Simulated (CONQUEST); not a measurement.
**LiF: 7 runs along one coordinate**

System: LiF (Fm-3m, 4 atoms in the cell).
Method: Kohn-Sham DFT of a periodic cell, PBEsol, PseudoDojo NC PBEsol, no spin polarisation (CONQUEST 1.3).

The 7 runs differ only in the geometry, by an even scaling of the cell at fixed fractional positions. The structure derives from an entry of the Crystallography Open Database.

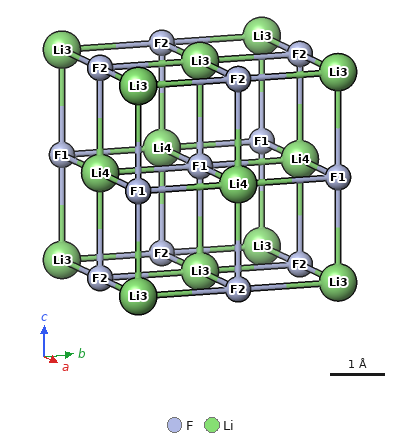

Figure 1. The structure of run 4 (ball-and-stick view of the cell 2 times as large as that of the calculation, set on its symmetry axes, seen slightly off an axis; atoms are numbered from 1 in the order of the input). An atom can appear more than once, as a periodic image.

### Input of run 4
```
IO.Title LiF
IO.Coordinates coords.dat
IO.FractionalAtomicCoords T
IO.Iprint 2
IO.Iprint_init 1
General.NumberOfSpecies 2
General.PseudopotentialType hamann
AtomMove.TypeOfRun static
AtomMove.FullStress T
Grid.PointsAlongX 32
Grid.PointsAlongY 32
Grid.PointsAlongZ 48
DM.SolutionMethod diagon
Diag.MPMesh T
Diag.GammaCentred T
Diag.MPMeshX 9
Diag.MPMeshY 9
Diag.MPMeshZ 7
Diag.kT 0.00183747
minE.SCTolerance 1e-6
SC.MaxIters 100
IO.AtomChargeOutput T
%block ChemicalSpeciesLabel
1 19.000 F
2 6.940 Li
%endblock
```

Command:
```bash
OMP_NUM_THREADS=1 Conquest
```

Lattice vectors (Å) and fractional positions of run 4:
```
   2.848226    0.000000    0.000000
   0.000000    2.848226    0.000000
   0.000000    0.000000    4.028000
F   0.000000  0.000000  0.500000
F   0.500000  0.500000  0.000000
Li  0.000000  0.000000  0.000000
Li  0.500000  0.500000  0.500000
```

Run 3 has the same physical settings and fractional positions; its lattice vectors (Å) are:
```
   2.829110    0.000000    0.000000
   0.000000    2.829110    0.000000
   0.000000    0.000000    4.000966
```

### Results, with one run withheld

| run | volume per atom (Å³) | free energy per atom, from the lowest run given (meV) | pressure (GPa) | gap on the mesh (eV) |
| --- | --- | --- | --- | --- |
| 1 | 7.679 | 6.41 | 4.48 | 9.46 |
| 2 | 7.842 | 2.61 | 2.87 | 9.26 |
| 3 | 8.006 | ? | ? | ? |
| 4 | 8.169 | 0.00 | −0.23 | 8.89 |
| 5 | 8.333 | 1.02 | −1.71 | 8.72 |
| 6 | 8.496 | 3.44 | −2.94 | 8.55 |
| 7 | 8.659 | 6.96 | −3.97 | 8.39 |

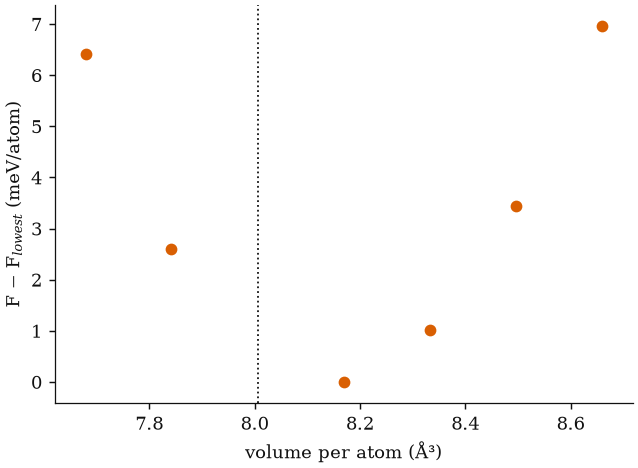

Figure 2. Free energy per atom of the runs given; the dotted line marks run 3.

What should run 3 give?

A cubic polynomial in V^(−2/3) (the Birch–Murnaghan form), fitted to the 6 runs given, misses them by at most 0.05 meV per atom. With x = V^(−2/3) − 0.24624 Å⁻², it reads F = 0.057865 − 129.3 x + 68782 x² − 82090 x³ (meV per atom). At run 3 it gives 0.49 meV per atom, and the run itself gives 0.52. The slope of the fit gives a pressure −dF/dV of 1.23 GPa there, and the run prints 1.29 GPa. The two needn't agree exactly: the fit is approximate, and the printed stress carries an error of its own. The fit has its minimum at 8.137 Å³ per atom, where V d²F/dV² gives 73.3 GPa: the bulk modulus at this level, since symmetry fixes the shape and the positions. The gap on the mesh goes, without turning, from 9.46 eV in run 1 to 8.39 eV in run 7; run 3 has 9.07 eV. These are gaps of this functional on this mesh, which can miss the band edges; they aren't the measured gap.

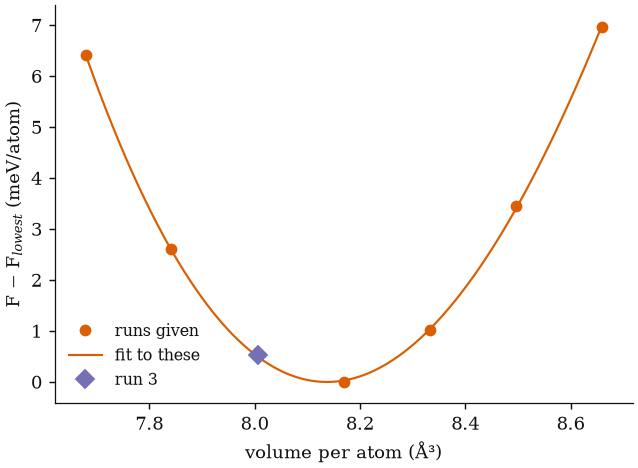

Figure 3. The fit and the withheld run.

### Some lines of the output (run 3)
```
[...]
      Using Fermi-Dirac smearing
          DFT Total Energy                 :       -63.651896910168617 Ha
          DFT Total Energy                 :       -63.675705276302516 Ha
          DFT Total Energy                 :       -63.677283829552671 Ha
          DFT Total Energy                 :       -63.677312493033220 Ha
          DFT Total Energy                 :       -63.677312612603941 Ha
          DFT Total Energy                 :       -63.677312629251013 Ha
      |* DFT total energy        =       -63.677312629251013 Ha
    force: Average pressure:      1.29333123 GPa
```

Notes: With a small basis of atomic orbitals these values can differ much from converged plane-wave results.

Time and hardware: 7 timed runs behind this (PBEsol equation of state) took 1.7 to 2.1 min of wall time each (median 1.8 min), on one thread of Intel Xeon 6975P-C (Granite Rapids). The hosts were shared, so the times are rough.
